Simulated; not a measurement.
# Single-point calculation of CdHgTe₂

- system: CdHgTe₂ (R3m, 4 atoms in the cell)
- method: DFT HSE06, scalar-relativistic, plane waves, PAW (unnamed code)

The structure derives from a Materials Project entry. The run did not end well. It belongs to a series of runs on one base structure; here: functional: HSE06. Figures and captions count atoms from 1; the log counts them from 0 in places.

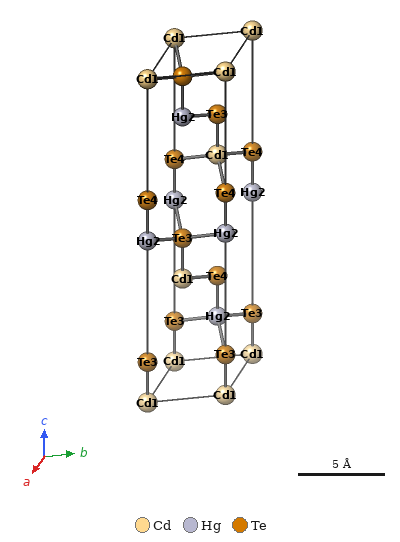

The structure as given in the input (ball-and-stick view of the cell 3 times as large as that of the calculation, set on its symmetry axes, seen at an oblique angle; atoms are numbered from 1 in the order of the input).

What the run reported

| quantity | value |
| --- | --- |
| outcome | stopped at the time limit |
| space group (tolerance 0.01 Å) | R3m (160) |
| hardware | 1 thread of Arm Neoverse V1, 24 GiB of memory available, shared host |
| wall time | 18 min |
| peak memory | 1.9 GiB |

Diagnosis

The run was cut off by its time limit, so the output is incomplete. The program warns: the exchange loop's threshold is looser than advised for the stress; the SCF threshold is looser than advised for the printed stress.

Input file
```yaml
crystal:
  lattice:
    - [2.3236307016, 1.341548811, 7.5833531998]
    - [-2.3236307016, 1.341548811, 7.5833531998]
    - [0.0, -2.6830976221, 7.5833531998]
  atoms:
    - { symbol: Cd, position: [0.99982653, 0.99982653, 0.99982653] }
    - { symbol: Hg, position: [0.50000908, 0.50000908, 0.50000908] }
    - { symbol: Te, position: [0.12481884, 0.12481884, 0.12481884] }
    - { symbol: Te, position: [0.62534555, 0.62534555, 0.62534555] }
basis:
  ecutwfc: 420
kpoints:
  mp_grid: { grid: [6, 6, 6] }
hamiltonian:
  xc: hse06
scf:
  occupations: { method: gaussian, width: 0.1 }
output:
  forces: true
  stress: true
  eigenvalues: true
```

Launch command:
```bash
dft run input.yaml --threads 1 --pin off --max-ram 2560MiB --backend cpu --events-out ev --progress --plain --runs-dir out
```

Log
```
Warning: output.stress: scf.convergence.dr2_threshold = 1e-7 eV (the SCF's general default) is looser than the 4e-10 eV advised for a printed stress (1e-10 eV for each atom of the cell: 4). What an SCF threshold leaves in a stress goes as its square root, and in the free energy as the threshold itself, and one threshold admits the most on a small cell: of the crystals measured, under no hybrid functional and no lock of the moments, on runs that ended without the residual-converged pass, on stresses that held no estimate of that error, the worst erred by over 100 MPa in a component at 1e-7 eV an atom and by under 5 at 1e-10. Set scf.convergence.dr2_threshold to 4e-10 eV or tighter. The threshold is an SCF's pass mark: one that does not reach it within its budget of iterations ends unconverged, or closes short of it on a stop that the run arms, and scf.convergence.dr2_threshold's page says what that costs each kind of run
Warning: output.stress: scf.exx.energy_threshold = 1e-6 eV is looser than the 4e-8 eV advised for a stress under a hybrid functional (1e-8 eV for each atom of the cell: 4). Every SCF of the exchange loop can meet its threshold on dr2 while the loop round them stops early: no threshold on dr2 bounds what that leaves in the stress. Set scf.exx.energy_threshold to 4e-8 eV or tighter. The threshold is the loop's pass mark: a loop that does not reach it within its budget of cycles ends unconverged, and scf.exx.energy_threshold's page has the law
basis.fft_grid_basis auto: the FFT boxes are laid along the combinations [[1, 0, -1], [0, 1, -1], [0, 0, 1]] of the cell's own vectors, 4.647, 4.647 and 8.044 Å long. The dense box has 32×32×54 points. Along the cell's own vectors, as sized, it would have 54×54×54, 2.85 times as many. Of the 6 symmetry operations that the crystal satisfies within crystal.symmetry.tolerance (time reversal apart; of a slab, those that keep its plane) the dense box along the cell's own vectors carries 6, and the one as laid loses 4 of those. basis.fft_grid_basis: typed keeps the cell's own vectors: state it where this run's energies or levels are differenced outside the engine with another run's, or held beside a run that keeps those vectors.
Engine: dft, aarch64-unknown-linux-gnu
Pseudopotentials: kind: paw
Pseudopotential: Cd, paw, valence charge 20, recommended cutoff 420 eV (normal), Cd.paw
Pseudopotential: Hg, paw, valence charge 20, recommended cutoff 420 eV (normal), Hg.paw
Pseudopotential: Te, paw, valence charge 16, recommended cutoff 420 eV (normal), Te.paw
Functional definition: HSE06
  parameter a = 0.25
  parameter omega = 0.11/bohr
  exchange = pbe_x - a*pbe_x_sr(omega) + a*exact_x_sr(omega)
  correlation = pbe_c
Crystal: 4 atoms, lattice volume = 141.836 Å³
Basis set: ecut = 420 eV, 2791 PW (Γ), FFT grids on a1−a3, a2−a3, a3, exchange–correlation on 64×64×108 points (8 copies of the dense FFT grid, shifted against one another)
Bands: 44, of which v1, the nominal top of the filled ones, is band 36 counted from 1 (35 counted from 0)
Symmetry: 6 space group operations
Space group: R3m (ITA 160), of the structure as read, at distance tolerance 5.2e-5 Å
k-points: 32 of 216 (time reversal used)
Non-local potential: Cd, projectors of the file, l = 0: 3, l = 1: 2, l = 2: 2, l = 3: 1
Non-local potential: Hg, projectors of the file, l = 0: 3, l = 1: 2, l = 2: 2, l = 3: 1
Non-local potential: Te, projectors of the file, l = 0: 2, l = 1: 2, l = 2: 2, l = 3: 2
PAW form: soft (Blöchl's): semilocal exchange-correlation on the pseudo side does not see the compensation charge
PAW frozen core: Cd, regenerated for the run's functional, and the local potential with it (the file was generated under x = pbe(κ = 0.804, μ = 0.2195149727645171), c = pbe(β = 0.06672455060314922))
PAW frozen core: Hg, regenerated for the run's functional, and the local potential with it (the file was generated under x = pbe(κ = 0.804, μ = 0.2195149727645171), c = pbe(β = 0.06672455060314922))
PAW frozen core: Te, regenerated for the run's functional, and the local potential with it (the file was generated under x = pbe(κ = 0.804, μ = 0.2195149727645171), c = pbe(β = 0.06672455060314922))
PAW one-centre angular grid: Cd, 590 points (default); XC on 64 Gauss nodes
PAW one-centre angular grid: Hg, 590 points (default); XC on 64 Gauss nodes
PAW one-centre angular grid: Te, 590 points (default); XC on 64 Gauss nodes
Initial density: superposition of atomic densities (neutral atoms: chi_scale 0, normalization atom), corrected by the library's trained network
Initial wavefunctions: pseudopotential atomic-orbital guess
Functional: x = pbe(κ = 0.804, μ = 0.2195149727645171), c = pbe(β = 0.06672455060314922), warm-up for x = pbe(κ = 0.804, μ = 0.2195149727645171) + 0.25 (exact − pbe) at short range (hse, ω = 0.20786987370883472 Å⁻¹), c = pbe(β = 0.06672455060314922); HSE06 as pw.x's `hse` composes it (authors' and Libxc's form: `xc: wpbeh`)
SCF iter   1: F=—  HF=-36029.056852 eV  |F-HF|=—  |Δ(HF+E_count)|=         —  Δρ=1.96e-3  dr2=7.86e-3  ethr=1.77e-3  ⟨swp⟩=9.2  Hψ=6050  notcnv=0
preconditioner: auto → none  [insulator: Δε(μ)=0.568 eV  Ē_g=10.794 eV  σ=0.100 eV  W_gap=0.73  n_scr=28 (ndim 8)  ℏωp=18.7 eV  f_vac=0.200  D(μ)=0.19/eV (n_scr^D=0)]
iter 2 solved again at ethr=6.48e-7 eV; its pass at ethr=1.09e-5 eV (dr2=4.67e-4 eV) is discarded
SCF iter   2: F=—  HF=-36029.055685 eV  |F-HF|=—  |Δ(HF+E_count)|=   1.17e-3  Δρ=4.51e-4  dr2=4.75e-4  ethr=6.48e-7  ⟨swp⟩=3.1  Hψ=6256  notcnv=0  defer=2
SCF iter   3: F=—  HF=-36029.055837 eV  |F-HF|=—  |Δ(HF+E_count)|=   1.52e-4  Δρ=2.23e-4  dr2=1.66e-4  ethr=6.48e-7  ⟨swp⟩=3.8  Hψ=3319  notcnv=0  defer=1
SCF iter   4: F=—  HF=-36029.055887 eV  |F-HF|=—  |Δ(HF+E_count)|=   4.95e-5  Δρ=1.06e-4  dr2=2.23e-5  ethr=2.30e-7  ⟨swp⟩=3.1  Hψ=2867  notcnv=0  defer=1
SCF iter   5: F=—  HF=-36029.055923 eV  |F-HF|=—  |Δ(HF+E_count)|=   3.63e-5  Δρ=5.12e-5  dr2=5.76e-6  ethr=3.10e-8  ⟨swp⟩=3.2  Hψ=2948  notcnv=0  defer=1
SCF iter   6: F=—  HF=-36029.055934 eV  |F-HF|=—  |Δ(HF+E_count)|=   1.04e-5  Δρ=1.84e-5  dr2=4.50e-7  ethr=8.00e-9  ⟨swp⟩=3.1  Hψ=2912  notcnv=0  defer=1
SCF iter   7: F=—  HF=-36029.055936 eV  |F-HF|=—  |Δ(HF+E_count)|=   2.10e-6  Δρ=6.37e-6  dr2=4.81e-8  ethr=6.24e-10  ⟨swp⟩=3.3  Hψ=3186  notcnv=0  defer=1
SCF iter   8: F=—  HF=-36029.055936 eV  |F-HF|=—  |Δ(HF+E_count)|=   2.64e-7  Δρ=1.69e-6  dr2=3.48e-9  ethr=6.69e-11  ⟨swp⟩=4.0  Hψ=3316  notcnv=0  defer=1
SCF iter   9: F=-36029.055936 eV  HF=-36029.055936 eV  |F-HF|=3.71e-10  |Δ(HF+E_count)|=   1.69e-8  Δρ=4.54e-7  dr2=2.92e-10  ethr=4.84e-12  ⟨swp⟩=4.0  Hψ=3382  notcnv=0  defer=1
SCF 1 converged in 9 iterations: F = -36029.055936 eV  dr2 = 2.92e-10
```

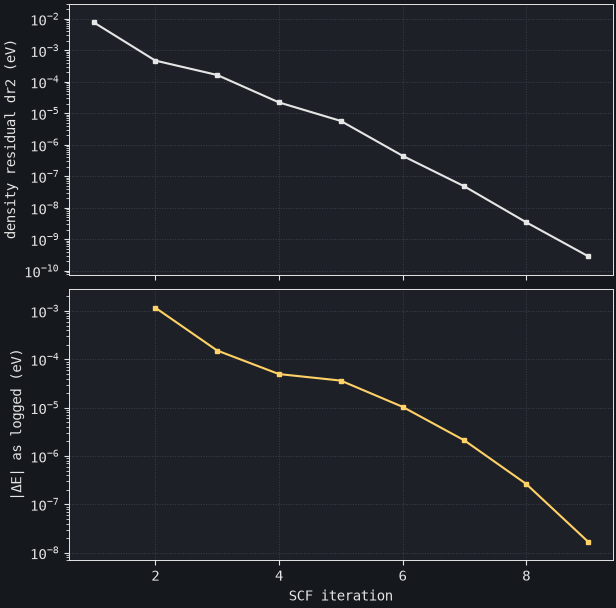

Convergence of the self-consistent field: density residual dr2 and size of the energy change against the SCF iteration. The run ended after 9 iterations.

```
  greatest PAW one-centre occupation: 1.000 electrons in one spin orbital (limit 2), on the Hg atom at site 1 (counted from 0), in its partial waves of l = 0
```
